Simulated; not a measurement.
## In$_{11}$Ga$_{4}$ReN$_{16}$: geometry relaxation (part 1 of 3)

The run: geometry relaxation of In$_{11}$Ga$_{4}$ReN$_{16}$ (defect cell, 32 atoms in the cell). Method and program: DFT PBE, scalar-relativistic, plane waves, PAW, spin-polarised.

The structure derives from a Materials Project entry. Figures and captions count atoms from 1; the log counts them from 0 in places.

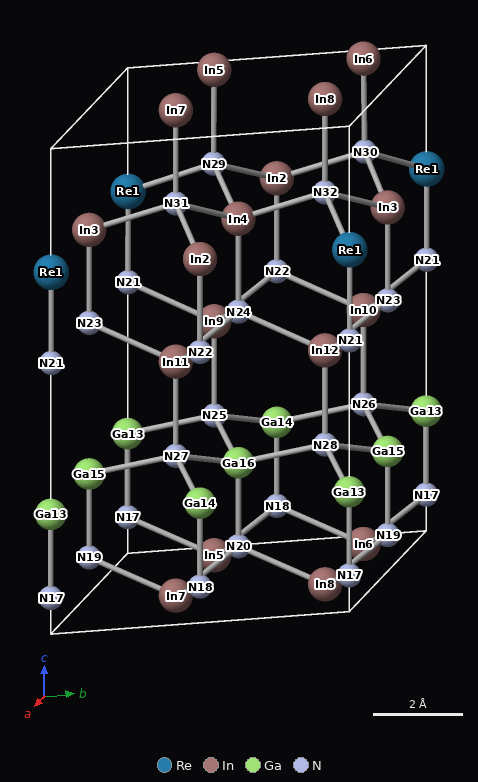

Figure 1. The structure as given in the input (ball-and-stick view of the cell of the calculation, seen slightly off an axis; atoms are numbered from 1 in the order of the input).

## Summary

- outcome: converged
- electrons treated: 290
- free energy: −93717.9768 eV
- Fermi energy: 10.901 eV
- net moment of the cell: 0.13 μB
- integrated absolute moment: 0.15 μB
- final volume: 479.89 Å³
- largest force (length of the vector) at the end: 0.038 eV/Å
- hardware: 4 threads of Arm Neoverse N1, 98 GiB of memory available, shared host
- wall time: 8.7 min (CPU time 34 min)
- peak memory: 2.2 GiB

The program warns: some starting moments were not kept. Spin–orbit coupling is left out, which matters for Re. The k-point mesh is coarse for a cell of this size, so the results may not be converged.

## Input file
```yaml
crystal:
  lattice:
    - [6.98576, 0.0, 0.0]
    - [-3.49288, 6.049846, 0.0]
    - [0.0, 0.0, 11.354861]
  atoms:
    - { symbol: Re, position: [-0.0023960768, 0.0013459986, 0.7451419799], spin: 0.5 }
    - { symbol: In, position: [0.0, 0.5, 0.749555] }
    - { symbol: In, position: [0.5, 0.0, 0.749555] }
    - { symbol: In, position: [0.5, 0.5, 0.749555] }
    - { symbol: In, position: [0.166667, 0.333333, 0.00844] }
    - { symbol: In, position: [0.166667, 0.833333, 0.00844] }
    - { symbol: In, position: [0.666667, 0.333333, 0.00844] }
    - { symbol: In, position: [0.666667, 0.833333, 0.00844] }
    - { symbol: In, position: [0.166667, 0.333333, 0.490524] }
    - { symbol: In, position: [0.166667, 0.833333, 0.490524] }
    - { symbol: In, position: [0.666667, 0.333333, 0.490524] }
    - { symbol: In, position: [0.666667, 0.833333, 0.490524] }
    - { symbol: Ga, position: [0.0, 0.0, 0.246741] }
    - { symbol: Ga, position: [0.0, 0.5, 0.246741] }
    - { symbol: Ga, position: [0.5, 0.0, 0.246741] }
    - { symbol: Ga, position: [0.5, 0.5, 0.246741] }
    - { symbol: "N", position: [0.0, 0.0, 0.074718] }
    - { symbol: "N", position: [0.0, 0.5, 0.074718] }
    - { symbol: "N", position: [0.5, 0.0, 0.074718] }
    - { symbol: "N", position: [0.5, 0.5, 0.074718] }
    - { symbol: "N", position: [0.0036827905, 0.0027423191, 0.5591901575], spin: 0.5 }
    - { symbol: "N", position: [0.0, 0.5, 0.5581] }
    - { symbol: "N", position: [0.5, 0.0, 0.5581] }
    - { symbol: "N", position: [0.5, 0.5, 0.5581] }
    - { symbol: "N", position: [0.166667, 0.333333, 0.296412] }
    - { symbol: "N", position: [0.166667, 0.833333, 0.296412] }
    - { symbol: "N", position: [0.666667, 0.333333, 0.296412] }
    - { symbol: "N", position: [0.666667, 0.833333, 0.296412] }
    - { symbol: "N", position: [0.1651675681, 0.3304634235, 0.8150807593], spin: 0.5 }
    - { symbol: "N", position: [0.1686078755, 0.8378497328, 0.8170602974], spin: 0.5 }
    - { symbol: "N", position: [0.666667, 0.333333, 0.816308] }
    - { symbol: "N", position: [0.6623836269, 0.8312654904, 0.8155356869], spin: 0.5 }
magnetization:
  spin_polarized: true
basis:
  ecutwfc: 420
  fft_grid_basis: typed
kpoints:
  mp_grid: { grid: [3, 3, 1] }
hamiltonian:
  xc: pbe
  pseudopotentials: { kind: paw }
scf:
  occupations: { method: gaussian, width: 0.05 }
output:
  forces: true
  stress: false
  eigenvalues: false
  bader: false
  write_density: false
  volumetric_format: npy
  populations: true
relax:
  adjacent_minimum: "off"
  max_steps: 30
  f_tol: 0.05
```

Launched with:
```bash
dft run input.yaml --threads 4 --pin off --max-ram 10240MiB --backend cpu --events-out ev --progress --plain --runs-dir out
```

## Log
```
settings of this run that can trade accuracy for cost: output.eigenvalues: false. Do not mix this run's numbers with those of runs without the same settings; the input reference describes each key
Engine: dft, aarch64-unknown-linux-gnu
Pseudopotentials: kind: paw
Pseudopotential: Re, paw, valence charge 15, recommended cutoff 420 eV (normal), Re.paw
Pseudopotential: In, paw, valence charge 13, recommended cutoff 420 eV (normal), In.paw
Pseudopotential: Ga, paw, valence charge 13, recommended cutoff 420 eV (normal), Ga.paw
Pseudopotential: N, paw, valence charge 5, recommended cutoff 420 eV (normal), N.paw
Functional definition: PBE
  parameter kappa = 0.804
  parameter beta = 0.06672455060314922
  exchange = pbe_x(kappa = kappa, mu = beta*pi^2/3)
  correlation = pbe_c(beta = beta)
Crystal: 32 atoms, lattice volume = 479.888 Å³
Basis set: ecut = 420 eV, 9415 PW (Γ), exchange–correlation on 96×96×160 points (8 copies of the dense FFT grid, shifted against one another)
Bands: 179, of which v1, the nominal top of the filled ones, is band 145 counted from 1 (144 counted from 0)
Symmetry: 1 space group operations
Space group: P1 (ITA 1), of the structure as read, at distance tolerance 7.8e-5 Å
Magnetic group: BNS 1.1 (UNI 1), of the structure as read, at distance tolerance 7.8e-5 Å
k-points: 5 of 9 (time reversal used)
Non-local potential: Re, projectors of the file, l = 0: 3, l = 1: 2, l = 2: 2, l = 3: 1
Non-local potential: In, projectors of the file, l = 0: 2, l = 1: 2, l = 2: 2, l = 3: 2
Non-local potential: Ga, projectors of the file, l = 0: 2, l = 1: 2, l = 2: 3, l = 3: 1
Non-local potential: N, projectors of the file, l = 0: 2, l = 1: 2, l = 2: 1
PAW form: soft (Blöchl's): semilocal exchange-correlation on the pseudo side does not see the compensation charge
PAW one-centre angular grid: Re, 590 points (default); XC on 64 Gauss nodes
PAW one-centre angular grid: In, 590 points (default); XC on 64 Gauss nodes
PAW one-centre angular grid: Ga, 590 points (default); XC on 64 Gauss nodes
PAW one-centre angular grid: N, 110 points (default); XC on 64 Gauss nodes
Initial density: superposition of atomic densities (chi_scale 0.1, normalization cell, long waves kept (reshape's long-wave potential 0.30 eV rms))
Starting moments: Σ|m| = 2.5 μB on 5 of 32 sites
Initial wavefunctions: pseudopotential atomic-orbital guess
Functional: x = pbe(κ = 0.804, μ = 0.2195149727645171), c = pbe(β = 0.06672455060314922)
SCF iter   1: F=—  HF=-93715.528226 eV  |F-HF|=—  |Δ(HF+E_count)|=         —  Δρ=3.94e-2 (↑3.94e-2 ↓3.80e-2)  dr2=3.63e1  dr2_m=2.99e-1  M=0.783 μB ∫|m|=1.095 μB  β_m=0.30  ethr=3.10e-3  ⟨swp⟩=6.0  Hψ=6398  notcnv=0  defer=1
Mixer restart at iter 1: flushing history
preconditioner: auto → Kerker (q_TF=auto, 2.509 Å⁻¹)  [metal: Δε(μ)=0.014 eV  Ē_g=14.795 eV  σ=0.050 eV  W_gap=0.16  n_scr=134 (ndim 8)  ℏωp=28.5 eV  f_vac=0.000  D(μ)=13.44/eV (n_scr^D=98)]
spin=Collinear: Kerker preconditioning applied to the charge; magnetization (m = ρ↑ − ρ↓) channel mixes plain (no charge-response kernel on spin).
SCF iter   2: F=—  HF=-93712.406615 eV  |F-HF|=—  |Δ(HF+E_count)|=    3.12e0  Δρ=2.33e-2 (↑2.33e-2 ↓2.33e-2)  dr2=1.18e1  dr2_m=1.75e-1  M=0.896 μB ∫|m|=1.055 μB  β_m=0.48  ethr=3.10e-3  ⟨swp⟩=2.0  Hψ=2388  notcnv=0  defer=280
SCF iter   3: F=—  HF=-93714.967050 eV  |F-HF|=—  |Δ(HF+E_count)|=    2.56e0  Δρ=1.25e-2 (↑1.11e-2 ↓1.25e-2)  dr2=2.58e0  dr2_m=3.73e-2  M=1.162 μB ∫|m|=1.172 μB  β_m=0.74  ethr=3.10e-3  ⟨swp⟩=2.0  Hψ=2248  notcnv=0  defer=280
SCF iter   4: F=—  HF=-93716.050288 eV  |F-HF|=—  |Δ(HF+E_count)|=    1.08e0  Δρ=3.82e-3 (↑3.82e-3 ↓3.67e-3)  dr2=5.77e-1  dr2_m=4.68e-3  M=1.236 μB ∫|m|=1.255 μB  β_m=0.85  ethr=8.91e-4  ⟨swp⟩=3.0  Hψ=3594  notcnv=0  defer=268
SCF iter   5: F=—  HF=-93716.099113 eV  |F-HF|=—  |Δ(HF+E_count)|=   4.88e-2  Δρ=2.11e-3 (↑1.90e-3 ↓2.11e-3)  dr2=1.88e-1  dr2_m=2.41e-3  M=1.401 μB ∫|m|=1.429 μB  β_m=0.87  ethr=1.99e-4  ⟨swp⟩=2.0  Hψ=3122  notcnv=0  defer=268
SCF iter   6: F=—  HF=-93716.133957 eV  |F-HF|=—  |Δ(HF+E_count)|=         —  Δρ=2.20e-3 (↑1.74e-3 ↓2.20e-3)  dr2=6.37e-2  dr2_m=1.06e-2  M=1.555 μB ∫|m|=1.614 μB  β_m=0.87  ethr=6.47e-5  ⟨swp⟩=2.0  Hψ=3237  notcnv=0  defer=268
preconditioner: auto → Resta (q_TF=auto, 2.509 Å⁻¹)  ε∞=4.8  [insulator: Δε(μ)=0.058 eV  Ē_g=14.570 eV  σ=0.050 eV  W_gap=0.56  n_scr=134 (ndim 8)  ℏωp=28.5 eV  f_vac=0.005  D(μ)=6.67/eV (n_scr^D=34)  ε∞_Penn≈4.8]
spin=Collinear: Resta preconditioning applied to the charge; magnetization (m = ρ↑ − ρ↓) channel mixes plain (no charge-response kernel on spin).
SCF iter   7: F=—  HF=-93716.117698 eV  |F-HF|=—  |Δ(HF+E_count)|=   1.63e-2  Δρ=1.01e-3 (↑1.01e-3 ↓8.42e-4)  dr2=1.29e-2  dr2_m=7.36e-4  M=1.555 μB ∫|m|=1.637 μB  β_m=0.84  ethr=2.20e-5  ⟨swp⟩=2.1  Hψ=3331  notcnv=0  defer=268
SCF iter   8: F=—  HF=-93716.117587 eV  |F-HF|=—  |Δ(HF+E_count)|=   1.11e-4  Δρ=5.68e-4 (↑5.68e-4 ↓5.45e-4)  dr2=7.12e-3  dr2_m=1.90e-4  M=1.556 μB ∫|m|=1.642 μB  β_m=0.75  ethr=4.44e-6  ⟨swp⟩=2.0  Hψ=3322  notcnv=0  defer=268
SCF iter   9: F=—  HF=-93716.116689 eV  |F-HF|=—  |Δ(HF+E_count)|=   8.98e-4  Δρ=2.77e-4 (↑2.04e-4 ↓2.77e-4)  dr2=7.96e-4  dr2_m=8.75e-5  M=1.556 μB ∫|m|=1.645 μB  β_m=0.72  ethr=2.45e-6  ⟨swp⟩=2.0  Hψ=2112  notcnv=0  defer=268
SCF iter  10: F=—  HF=-93716.116594 eV  |F-HF|=—  |Δ(HF+E_count)|=   9.54e-5  Δρ=8.65e-5 (↑7.09e-5 ↓8.65e-5)  dr2=1.42e-4  dr2_m=1.31e-5  M=1.556 μB ∫|m|=1.646 μB  β_m=0.82  ethr=2.74e-7  ⟨swp⟩=2.0  Hψ=3194  notcnv=0  defer=268
SCF iter  11: F=—  HF=-93716.116626 eV  |F-HF|=—  |Δ(HF+E_count)|=   3.25e-5  Δρ=3.71e-5 (↑2.66e-5 ↓3.71e-5)  dr2=1.70e-5  dr2_m=1.71e-6  M=1.556 μB ∫|m|=1.648 μB  β_m=0.80  ethr=4.90e-8  ⟨swp⟩=2.0  Hψ=2759  notcnv=0  defer=268
SCF iter  12: F=-93716.116627 eV  HF=-93716.116630 eV  |F-HF|=2.67e-6  |Δ(HF+E_count)|=   3.38e-6  Δρ=1.46e-5 (↑1.43e-5 ↓1.46e-5)  dr2=4.76e-6  dr2_m=4.08e-8  M=1.556 μB ∫|m|=1.648 μB  ethr=5.86e-9  ⟨swp⟩=1.1  Hψ=4983  notcnv=0
SCF 1 converged in 12 iterations: F = -93716.116627 eV  dr2 = 4.76e-6
  greatest PAW one-centre occupation: 1.000 electrons in one spin orbital (limit 2), on the Re atom at site 0 (counted from 0), in its partial waves of l = 0
relax step   1: F+E_penalty+E_count = -93716.11662703 eV  Δ(F+E_penalty+E_count) = +0.000e0 eV  max|allowed force component| = 2.561e0 eV/Å  Δτ_max = 0.0000 Å  (12 SCF iters, dr2 threshold 6.25e-5 eV, accepted)
Initial density: handed on by an earlier stage of this run
Starting moments: Σ|m| = 2.5 μB on 5 of 32 sites; this step starts from the density that it was given
Initial wavefunctions: those handed on with the density
iter 1 solved again at ethr=1.79e-4 eV; its pass at ethr=3.10e-3 eV (dr2=5.20e-1 eV) is discarded
SCF iter   1: F=—  HF=-93717.531898 eV  |F-HF|=—  |Δ(HF+E_count)|=         —  Δρ=6.99e-3 (↑5.23e-3 ↓6.99e-3)  dr2=4.83e-1  dr2_m=6.04e-2  M=1.556 μB ∫|m|=1.664 μB  β_m=0.30  ethr=1.79e-4  ⟨swp⟩=1.3  Hψ=6490  notcnv=0  defer=260
preconditioner: auto → Resta (q_TF=auto, 2.509 Å⁻¹)  ε∞=4.8  [insulator: Δε(μ)=0.071 eV  Ē_g=14.583 eV  σ=0.050 eV  W_gap=0.59  n_scr=134 (ndim 8)  ℏωp=28.5 eV  f_vac=0.011  D(μ)=7.63/eV (n_scr^D=36)  ε∞_Penn≈4.8]
spin=Collinear: Resta preconditioning applied to the charge; magnetization (m = ρ↑ − ρ↓) channel mixes plain (no charge-response kernel on spin).
SCF iter   2: F=—  HF=-93717.532529 eV  |F-HF|=—  |Δ(HF+E_count)|=   6.31e-4  Δρ=5.02e-3 (↑3.83e-3 ↓5.02e-3)  dr2=1.68e-1  dr2_m=3.37e-2  M=1.556 μB ∫|m|=1.663 μB  β_m=0.57  ethr=1.67e-4  ⟨swp⟩=2.0  Hψ=1882  notcnv=0  defer=260
SCF iter   3: F=—  HF=-93717.563803 eV  |F-HF|=—  |Δ(HF+E_count)|=   3.13e-2  Δρ=1.40e-3 (↑1.13e-3 ↓1.40e-3)  dr2=1.47e-2  dr2_m=2.66e-3  M=1.556 μB ∫|m|=1.674 μB  β_m=0.67  ethr=5.78e-5  ⟨swp⟩=2.4  Hψ=3454  notcnv=0  defer=260
SCF iter   4: F=—  HF=-93717.569398 eV  |F-HF|=—  |Δ(HF+E_count)|=   5.59e-3  Δρ=4.30e-4 (↑4.15e-4 ↓4.30e-4)  dr2=3.82e-3  dr2_m=9.98e-5  M=1.556 μB ∫|m|=1.682 μB  β_m=0.64  ethr=5.07e-6  ⟨swp⟩=2.0  Hψ=3307  notcnv=0  defer=260
SCF iter   5: F=—  HF=-93717.569256 eV  |F-HF|=—  |Δ(HF+E_count)|=   1.42e-4  Δρ=1.33e-4 (↑1.29e-4 ↓1.33e-4)  dr2=3.37e-4  dr2_m=8.27e-6  M=1.556 μB ∫|m|=1.683 μB  β_m=0.72  ethr=1.32e-6  ⟨swp⟩=2.0  Hψ=2984  notcnv=0  defer=260
SCF iter   6: F=—  HF=-93717.569407 eV  |F-HF|=—  |Δ(HF+E_count)|=   1.51e-4  Δρ=7.44e-5 (↑7.44e-5 ↓7.10e-5)  dr2=1.17e-4  dr2_m=1.76e-6  M=1.556 μB ∫|m|=1.683 μB  β_m=0.74  ethr=1.16e-7  ⟨swp⟩=2.0  Hψ=3232  notcnv=0  defer=260
SCF iter   7: F=—  HF=-93717.569435 eV  |F-HF|=—  |Δ(HF+E_count)|=   2.78e-5  Δρ=2.09e-5 (↑2.08e-5 ↓2.09e-5)  dr2=8.76e-6  dr2_m=2.11e-7  M=1.556 μB ∫|m|=1.683 μB  β_m=0.83  ethr=4.05e-8  ⟨swp⟩=2.0  Hψ=3232  notcnv=0  defer=260
SCF iter   8: F=-93717.569435 eV  HF=-93717.569438 eV  |F-HF|=3.02e-6  |Δ(HF+E_count)|=   3.89e-6  Δρ=1.24e-5 (↑1.13e-5 ↓1.24e-5)  dr2=4.33e-6  dr2_m=3.00e-8  M=1.556 μB ∫|m|=1.683 μB  ethr=3.02e-9  ⟨swp⟩=1.0  Hψ=5062  notcnv=0
SCF 2 converged in 8 iterations: F = -93717.569435 eV  dr2 = 4.33e-6
[... from here on the iterations of each SCF are left out, up to the last one ...]
relax step   2: F+E_penalty+E_count = -93717.56943542 eV  Δ(F+E_penalty+E_count) = -1.453e0 eV  max|allowed force component| = 1.336e0 eV/Å  Δτ_max = 0.1871 Å  (8 SCF iters, dr2 threshold 1.00e-4 eV, accepted)
preconditioner: auto → Resta (q_TF=auto, 2.509 Å⁻¹)  ε∞=4.8  [insulator: Δε(μ)=0.090 eV  Ē_g=14.646 eV  σ=0.050 eV  W_gap=0.80  n_scr=134 (ndim 8)  ℏωp=28.5 eV  f_vac=0.010  D(μ)=2.24/eV (n_scr^D=2)  ε∞_Penn≈4.8]
spin=Collinear: Resta preconditioning applied to the charge; magnetization (m = ρ↑ − ρ↓) channel mixes plain (no charge-response kernel on spin).
WARN: the starting moments were not kept: the SCF closed with an absolute magnetisation of 2.8e-3 μB, where they sum to 2.5 μB in size (5 sites). That is at most 0.1 of that sum. Measured as dr2_m measures the in/out step, that magnetisation stands 8.4e-7 eV from none, at or under the dr2_threshold of 1.0e-4 eV: it is no larger than a step whose dr2_m would equal this threshold. The system may hold no moment; this SCF shows only that its start led to no more than that. This SCF took its magnetisation from the state that an earlier stage of the run handed on, and the starting moments (crystal.atoms[].spin, magnetization.per_species, magnetization.initial_magnetization, or on a non-collinear deck that types none of these the spinor_matrix: blocks that start its atoms; where the total moment is fixed, keep their sum and leave initial_magnetization as it is) reach it only through that state. Under a hybrid functional, moments that its semilocal warm-up loses can be held through it (magnetization.spin_locking: {lock_spins: true, release_at_the_exchange_loop: true}, refused in a deck that types no crystal.atoms[].spin or magnetization.per_species, and beside md: or magnetic_configurations:, beside output.atomic_orbital_hamiltonian at one k-point under exchange of full range, and beside output.current_voltage). To try another start, change the starting moments or, where the run itself opened from a saved state (the deck's checkpoint.read, a session's seed or a resume), run it without that state.
SCF 3 converged in 12 iterations: F = -93717.804354 eV  dr2 = 2.34e-6
```
